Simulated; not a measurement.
# Geometry relaxation, with input and output: Sr8HCCl3F16 (part 1 of 3)

The run: geometry relaxation of Sr8HCCl3F16 (slab, 29 atoms in the cell). Method and program: DFT PBE+D3(BJ), scalar-relativistic, plane waves, PAW, no spin polarisation.

The structure derives from an entry of the Crystallography Open Database. The input holds or restrains some coordinates. Forces given for the steps count only the free coordinates. It belongs to a series of runs on one base structure; here: 1 CHCl3 a cell, upright, over a top Sr site.

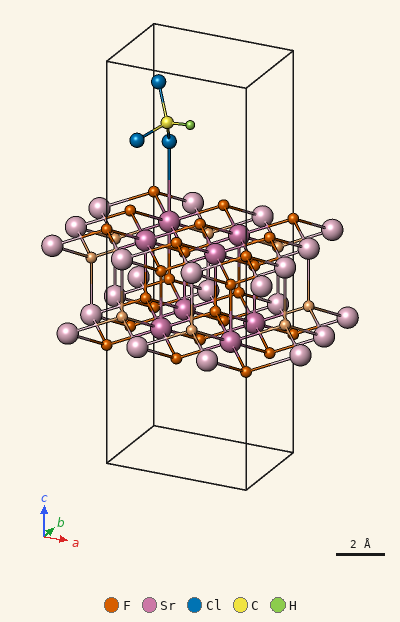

**Figure 1.** The input geometry (ball-and-stick view of the cell of the calculation, with the vacuum cut short, seen slightly off an axis; neighbours outside the cell are drawn fainter). An atom can appear more than once, as a periodic image.

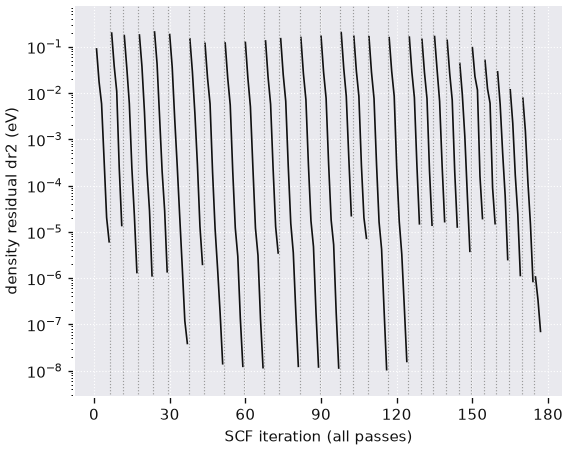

**Figure 2.** Convergence of the self-consistent field: density residual dr2 against the SCF iteration. The dotted lines part the SCF passes of the relaxation: geometry steps, rejected trials and re-solves on a re-selected basis. The 29 passes take 3 to 8 iterations each, 177 in all.

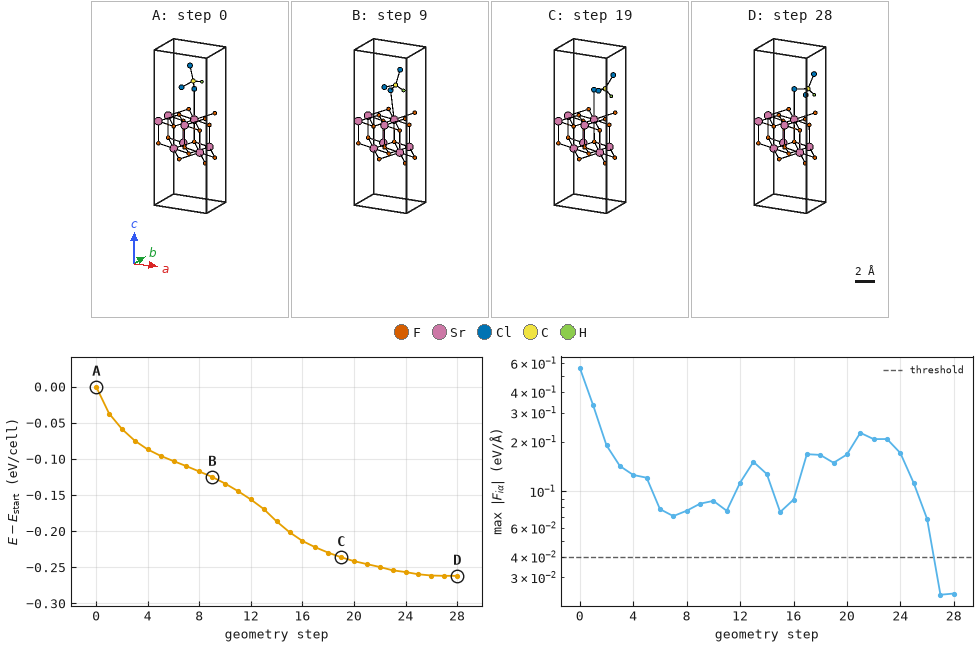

**Figure 3.** Frames of the restrained relaxation (ball-and-stick view of the cell of the calculation, with the vacuum cut short (origin shifted), seen slightly off an axis) above the curves, on which the letters mark them (the first geometry is step 0 here and step 1 in the log).

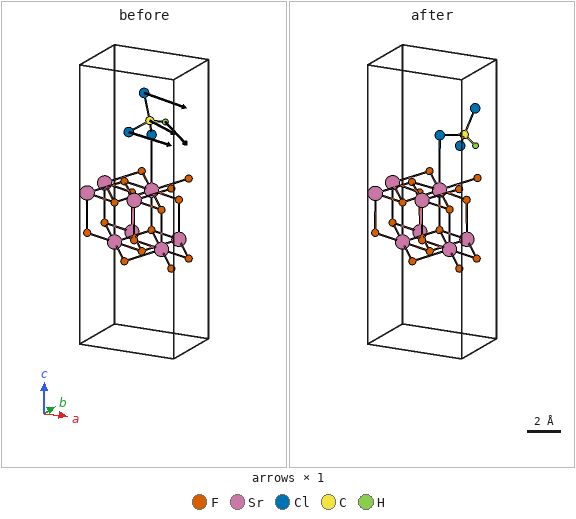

**Figure 4.** Before (left) and after (right) the restrained relaxation, at one scale (ball-and-stick view of the cell of the calculation, with the vacuum cut short (origin shifted), seen slightly off an axis). The black arrows give the displacements, at true length. The largest move is that of Cl28, 2.83 Å. By element the largest moves are Cl 2.83 Å, H 2.55 Å, C 1.93 Å, F 0.07 Å, Sr 0.03 Å. The cell stays as it was. Among the contacts that change: Sr18–Cl25 5.922 → 3.592 Å, Sr20–F24 2.516 → 2.566 Å, Sr18–F24 2.516 → 2.551 Å, Sr17–F21 2.516 → 2.482 Å. Among the angles that change: Sr20–Cl27–C26 128.3° → 96.7°, Cl25–C26–H29 109.5° → 105.8°, Cl25–C26–Cl28 109.5° → 111.7°. After 28 geometry steps the energy has fallen by 0.262 eV per cell of the calculation. Largest force component: 0.56 eV/Å at the start, 0.024 eV/Å at the end. (Atoms are counted from 1 in the order of the input.)

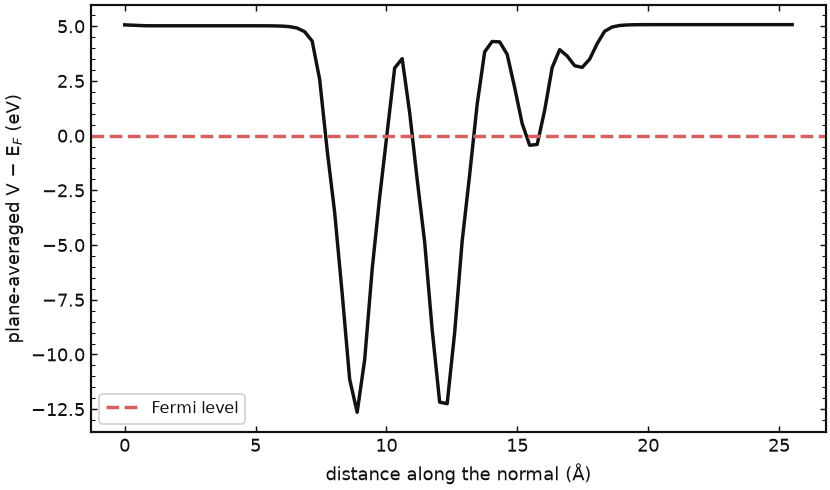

**Figure 5.** Plane average of the electrostatic potential energy of an electron across the cell, from the Fermi level. The vacuum level lies 5.08 eV above the Fermi level on the upper side and 5.02 eV on the lower.

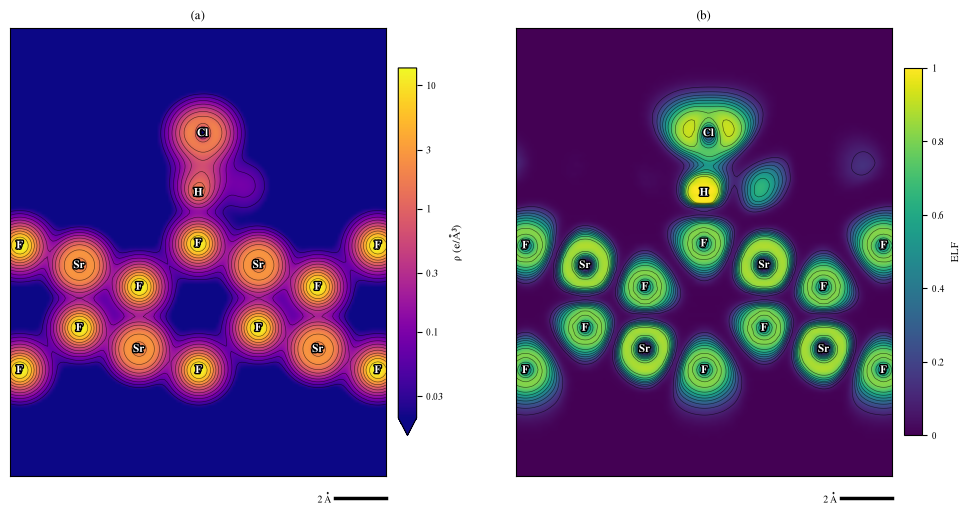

**Figure 6.** (a) valence electron density; (b) electron localisation function on the (110) plane of the calculation cell, a cut from vacuum to vacuum. Atoms in the plane: F, Sr, Cl and H. Sr–F (2.52 Å): ρ at the midpoint is about 0.22 e/Å³; the ELF is about 0.10 at the midpoint, which marks ionic bonding with no shared pair. Sr–F (2.55 Å): the density is about 0.2 e/Å³ at the midpoint; the ELF is about 0.05 at the midpoint (a closed-shell, largely ionic contact). The density dies away to nearly zero in the vacuum. The strong features right at Sr lie inside the PAW spheres (semicore, d or f shells) and say nothing about bonding. The fields are those of the smooth PAW valence density.

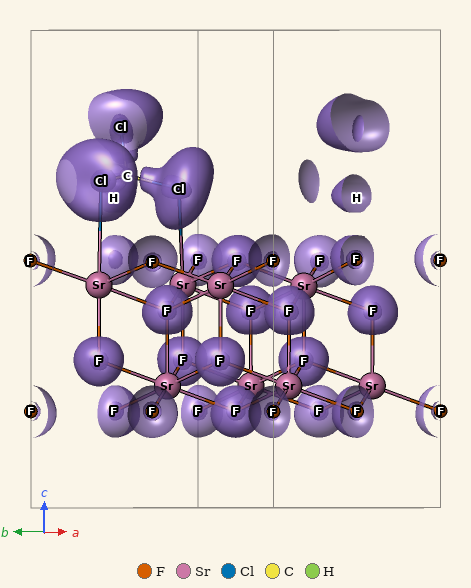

**Figure 7.** Isosurface of the electron localisation function at 0.7 (purple), seen at an oblique angle. Core shells and regions of very low density are left out. Sticks mark near contacts. Along the contacts the grid gives the following. C–H (1.09 Å): the ELF climbs to about 1 towards the hydrogen, as it does in any bond to H (a covalent bond by its length). C–Cl (1.76 Å): the ELF peaks at about 0.90 between the atoms, as expected for localised, shared-pair bonding.

These pictures come from the run below.

**Input file**
```yaml
crystal:
  lattice:
    - [8.22579208, 0.0, 0.0]
    - [-4.11289604, 7.1237449075, 0.0]
    - [0.0, 0.0, 25.7848483316]
  atoms:
    - { symbol: F, position: [0.5, 0.5, 0.3102597269] }
    - { symbol: F, position: [0.5, 0.0, 0.3102597269] }
    - { symbol: F, position: [0.0, 0.5, 0.3102597269] }
    - { symbol: F, position: [0.0, 0.0, 0.3102597269] }
    - { symbol: Sr, position: [0.3333333333, 0.1666666667, 0.3428192121] }
    - { symbol: Sr, position: [0.3333333333, 0.6666666667, 0.3428192121] }
    - { symbol: Sr, position: [0.8333333333, 0.1666666667, 0.3428192121] }
    - { symbol: Sr, position: [0.8333333333, 0.6666666667, 0.3428192121] }
    - { symbol: F, position: [0.6666666667, 0.3333333333, 0.3753786974] }
    - { symbol: F, position: [0.6666666667, 0.8333333333, 0.3753786974] }
    - { symbol: F, position: [0.1666666667, 0.3333333333, 0.3753786974] }
    - { symbol: F, position: [0.1666666667, 0.8333333333, 0.3753786974] }
    - { symbol: F, position: [0.8333333333, 0.6666666667, 0.4387479777] }
    - { symbol: F, position: [0.8333333333, 0.1666666667, 0.4387479777] }
    - { symbol: F, position: [0.3333333333, 0.6666666667, 0.4387479777] }
    - { symbol: F, position: [0.3333333333, 0.1666666667, 0.4387479777] }
    - { symbol: Sr, position: [0.6666666667, 0.3333333333, 0.4720409603] }
    - { symbol: Sr, position: [0.6666666667, 0.8333333333, 0.4720409603] }
    - { symbol: Sr, position: [0.1666666667, 0.3333333333, 0.4720409603] }
    - { symbol: Sr, position: [0.1666666667, 0.8333333333, 0.4720409603] }
    - { symbol: F, position: [0.0, 0.5, 0.5042657655] }
    - { symbol: F, position: [0.0, 0.0, 0.5042657655] }
    - { symbol: F, position: [0.5, 0.5, 0.5042657655] }
    - { symbol: F, position: [0.5, 0.0, 0.5042657655] }
    - { symbol: Cl, position: [0.065851902, 0.4477968631, 0.6284161952] }
    - { symbol: C, position: [0.2024969872, 0.6845771359, 0.6494246569] }
    - { symbol: Cl, position: [0.1666666667, 0.8333333333, 0.6066514753] }
    - { symbol: Cl, position: [0.1334596573, 0.7063373804, 0.7132101785] }
    - { symbol: H, position: [0.3532028521, 0.7259302269, 0.6494246569] }
basis:
  ecutwfc: 420
kpoints:
  mp_grid: { grid: [2, 2, 1] }
hamiltonian:
  xc: pbe
  dispersion: d3bj
scf:
  occupations: { method: gaussian, width: 0.05 }
output:
  forces: true
  eigenvalues: true
  write_density: true
  write_potential: true
  elf: true
  volumetric_format: npy
relax:
  adjacent_minimum: "off"
  f_tol: 0.04
  max_steps: 100
  constraints: [{ sites: [0, 1, 2, 3, 4, 5, 6, 7, 8, 9, 10, 11] }]
efield:
  axis: 3
  dipole_correction: true
  ramp_width: 0.04
```

Launched with:
```bash
dft run input.yaml --threads 4 --pin off --max-ram 12288MiB --backend cpu --events-out ev --progress --plain --runs-dir out
```

**Log**
```
Engine: dft, aarch64-unknown-linux-gnu
Pseudopotentials: kind: paw
Pseudopotential: F, paw, valence charge 7, recommended cutoff 420 eV (normal), F.paw
Pseudopotential: Sr, paw, valence charge 10, recommended cutoff 420 eV (normal), Sr.paw
Pseudopotential: Cl, paw, valence charge 7, recommended cutoff 420 eV (normal), Cl.paw
Pseudopotential: C, paw, valence charge 4, recommended cutoff 420 eV (normal), C.paw
Pseudopotential: H, paw, valence charge 1, recommended cutoff 420 eV (normal), H.paw
Functional definition: PBE
  parameter kappa = 0.804
  parameter beta = 0.06672455060314922
  exchange = pbe_x(kappa = kappa, mu = beta*pi^2/3)
  correlation = pbe_c(beta = beta)
Crystal: 29 atoms, lattice volume = 1510.952 Å³
Basis set: ecut = 420 eV, 29577 PW (Γ), exchange–correlation on 120×120×360 points (8 copies of the dense FFT grid, shifted against one another)
Bands: 138, of which v1, the nominal top of the filled ones, is band 109 counted from 1 (108 counted from 0)
Symmetry: 1 space group operations
Space group: P1 (ITA 1), of the structure as read, at distance tolerance 1.1e-4 Å
k-points: 4
Non-local potential: F, projectors of the file, l = 0: 2, l = 1: 2, l = 2: 1
Non-local potential: Sr, projectors of the file, l = 0: 3, l = 1: 2, l = 2: 2
Non-local potential: Cl, projectors of the file, l = 0: 2, l = 1: 2, l = 2: 2
Non-local potential: C, projectors of the file, l = 0: 2, l = 1: 2, l = 2: 1
Non-local potential: H, projectors of the file, l = 0: 2, l = 1: 1
PAW form: soft (Blöchl's): semilocal exchange-correlation on the pseudo side does not see the compensation charge
PAW one-centre angular grid: F, 110 points (default); XC on 64 Gauss nodes
PAW one-centre angular grid: Sr, 110 points (default); XC on 64 Gauss nodes
PAW one-centre angular grid: Cl, 110 points (default); XC on 64 Gauss nodes
PAW one-centre angular grid: C, 110 points (default); XC on 64 Gauss nodes
PAW one-centre angular grid: H, 110 points (default); XC on 64 Gauss nodes
Initial density: superposition of atomic densities (neutral atoms: chi_scale 0, normalization atom), corrected by the library's trained network
Initial wavefunctions: pseudopotential atomic-orbital guess
Functional: x = pbe(κ = 0.804, μ = 0.2195149727645171), c = pbe(β = 0.06672455060314922)
SCF iter   1: F=—  HF=-44844.159417 eV  |F-HF|=—  |Δ(HF+E_count)|=         —  Δρ=1.06e-3  dr2=8.94e-2  ethr=1.77e-3  p=-0.381 e·Å  D=-4.56e-2 V/Å  ΔV_dip=1.18 eV  dr2_dipole=3.84e-2  V_vac-E_F(+/−)=4.99/3.81 eV  ⟨swp⟩=10.0  Hψ=3263  notcnv=0  defer=64
efield: sawtooth ramp at fractional position 0.9917 (placed from the atoms, in the widest stretch of the axis that holds none; the zero of the levels goes with the place), width 0.0400; the density the first Hamiltonian is built on has a dipole p = -0.381 e·Å; the dipole correction subtracts the counter field D = -4.56e-2 V/Å, which shifts the + side's vacuum level by +1.18 eV against the − side's; the planar-averaged density in the ramp window peaks in size at 8.0e-6 e/Å³
preconditioner: auto → Resta (q_TF=auto, 1.976 Å⁻¹)  ε∞=1.8  [insulator: Δε(μ)=5.106 eV  Ē_g=15.521 eV  σ=0.050 eV  W_gap=1.00  n_scr=214 (ndim 8)  ℏωp=13.6 eV  f_vac=0.653  D(μ)=0.00/eV (n_scr^D=0)  ε∞_Penn≈1.8  vacuum switching on, ρ_ref=1.7e-2 e/Å³]
SCF iter   2: F=—  HF=-44844.109930 eV  |F-HF|=—  |Δ(HF+E_count)|=   4.95e-2  Δρ=8.08e-4  dr2=1.75e-2  ethr=4.10e-5  p=-0.088 e·Å  D=-1.05e-2 V/Å  ΔV_dip=0.27 eV  dr2_dipole=4.40e-3  V_vac-E_F(+/−)=4.95/4.67 eV  ⟨swp⟩=3.0  Hψ=920  notcnv=0  defer=90
SCF iter   3: F=—  HF=-44844.102456 eV  |F-HF|=—  |Δ(HF+E_count)|=   7.47e-3  Δρ=6.67e-4  dr2=5.83e-3  ethr=8.01e-6  p=0.059 e·Å  D=7.08e-3 V/Å  ΔV_dip=-0.18 eV  dr2_dipole=1.40e-4  V_vac-E_F(+/−)=4.90/5.08 eV  ⟨swp⟩=2.0  Hψ=1021  notcnv=0  defer=93
SCF iter   4: F=—  HF=-44844.100962 eV  |F-HF|=—  |Δ(HF+E_count)|=   1.49e-3  Δρ=1.79e-4  dr2=3.55e-4  ethr=2.67e-6  p=0.089 e·Å  D=1.07e-2 V/Å  ΔV_dip=-0.28 eV  dr2_dipole=2.30e-6  V_vac-E_F(+/−)=4.88/5.16 eV  ⟨swp⟩=2.0  Hψ=886  notcnv=0  defer=93
iter 5 did not close the SCF: its close was put off for the readings that it lacked (scf_convergence_deferred on its scf_iter line)
SCF iter   5: F=-44844.100972 eV  HF=-44844.100972 eV  |F-HF|=5.33e-7  |Δ(HF+E_count)|=   1.06e-5  Δρ=4.18e-5  dr2=2.03e-5  ethr=1.63e-7  p=0.097 e·Å  D=1.16e-2 V/Å  ΔV_dip=-0.30 eV  dr2_dipole=2.22e-7  V_vac-E_F(+/−)=4.88/5.18 eV  ⟨swp⟩=2.0  Hψ=899  notcnv=0  defer=93
SCF iter   6: F=-44844.100972 eV  HF=-44844.100977 eV  |F-HF|=4.72e-6  |Δ(HF+E_count)|=   5.06e-6  Δρ=2.46e-5  dr2=6.09e-6  ethr=9.32e-9  p=0.097 e·Å  D=1.16e-2 V/Å  ΔV_dip=-0.30 eV  dr2_dipole=6.03e-9  V_vac-E_F(+/−)=4.88/5.18 eV  ⟨swp⟩=32.8  Hψ=7221  notcnv=0
SCF 1 converged in 6 iterations: F = -44844.100972 eV  dr2 = 6.09e-6
  greatest PAW one-centre occupation: 0.987 electrons in one spin orbital (limit 2), on the Sr atom at site 19 (counted from 0), in its partial waves of l = 0
relax step   1: F+E_penalty+E_count = -44844.10097249 eV  Δ(F+E_penalty+E_count) = +0.000e0 eV  max|allowed force component| = 5.623e-1 eV/Å  Δτ_max = 0.0000 Å  (6 SCF iters, dr2 threshold 4.00e-5 eV, accepted)
Initial density: handed on by an earlier stage of this run
Initial wavefunctions: those handed on with the density
iter 1 solved again at ethr=8.60e-5 eV; its pass at ethr=3.10e-3 eV (dr2=1.88e-1 eV) is discarded
```

Cost: the PBE+D3(BJ) relaxation behind this (29 atoms in its input) took 10 min (wall time) on 4 threads of Arm Neoverse V1, with a peak memory of 3.7 GiB. The host was shared with other jobs. The program was a development build.
